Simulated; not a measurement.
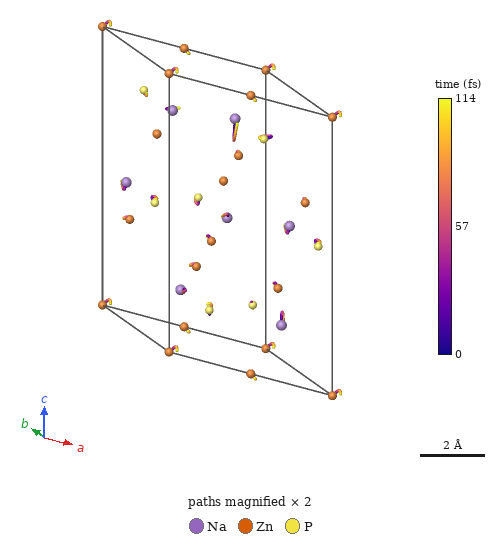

Molecular dynamics of an 18-atom cell of NaZnP (set up in P4/nmm), 114 fs long. Dots mark each atom's position at evenly spaced times, coloured by time; spheres stand at the starting positions. The excursions are magnified 2 times. Seen slightly off an axis in the simulation cell.

Theory: DFT PBE, scalar-relativistic, plane waves, PAW. Settings: plane-wave cutoff 420 eV; k-point mesh 2 × 2 × 2; Fermi-Dirac smearing 0.02 eV; constant energy (NVE); velocities drawn for 200 K; time step 3 fs.

Input
```yaml
crystal:
  lattice:
    - [-4.02878405, 4.02878405, 0.0]
    - [0.0, 0.0, -6.83700378]
    - [-4.02878405, -8.0575681, 0.0]
  atoms:
    - { symbol: Na, position: [0.5, 0.35579622, 0.5] }
    - { symbol: Na, position: [0.8333333333, 0.35579622, 0.1666666667] }
    - { symbol: Na, position: [0.1666666667, 0.35579622, 0.8333333333] }
    - { symbol: Na, position: [0.0, 0.64420378, 0.5] }
    - { symbol: Na, position: [0.3333333333, 0.64420378, 0.1666666667] }
    - { symbol: Na, position: [0.6666666667, 0.64420378, 0.8333333333] }
    - { symbol: Zn, position: [0.3333333333, 0.0, 0.6666666667] }
    - { symbol: Zn, position: [0.6666666667, 0.0, 0.3333333333] }
    - { symbol: Zn, position: [0.0, 0.0, 0.0] }
    - { symbol: Zn, position: [0.1666666667, 0.0, 0.3333333333] }
    - { symbol: Zn, position: [0.5, 0.0, 0.0] }
    - { symbol: Zn, position: [0.8333333333, 0.0, 0.6666666667] }
    - { symbol: P, position: [0.0, 0.21229561, 0.5] }
    - { symbol: P, position: [0.3333333333, 0.21229561, 0.1666666667] }
    - { symbol: P, position: [0.6666666667, 0.21229561, 0.8333333333] }
    - { symbol: P, position: [0.5, 0.78770439, 0.5] }
    - { symbol: P, position: [0.8333333333, 0.78770439, 0.1666666667] }
    - { symbol: P, position: [0.1666666667, 0.78770439, 0.8333333333] }
basis:
  ecutwfc: 420
kpoints:
  mp_grid: { grid: [2, 2, 2], shift: [0.5, 0.5, 0.5] }
hamiltonian:
  xc: pbe
scf:
  occupations: { method: fermi_dirac, width: 0.02 }
  lower_state_search: "off"
  convergence: { dr2_threshold: 1.0e-07 }
output:
  forces: true
  stress: true
md:
  timestep: 3.0
  n_steps: 38
  ensemble: nve
  temperature: 200.0
  initial_velocities: maxwell_boltzmann
  seed: 10764
```

Run as
```bash
dft run input.yaml --threads 4 --pin off --max-ram 5120MiB --backend cpu --events-out ev --progress --plain --runs-dir out
```

Question: What do the traces tell about the motion?

Answer: Root-mean-square distances from the starting positions over the second half, with the common drift of all atoms taken out: Na 0.14 Å, Zn 0.10 Å, P 0.07 Å. The run lasts only 114 fs, too short to tell vibration from diffusion. The total energy stays between 0 and 0.052 meV per atom of its start. A straight-line fit has a slope that amounts to +0.01 meV per atom over 114 fs (under 0.1 % of the mean kinetic energy), and the ripple about it is 0.2 % of the kinetic energy's fluctuation. With a drift under 2 % and a ripple under 7 %, the integration is accurate.

The run took roughly 4 core-minutes on a shared host.
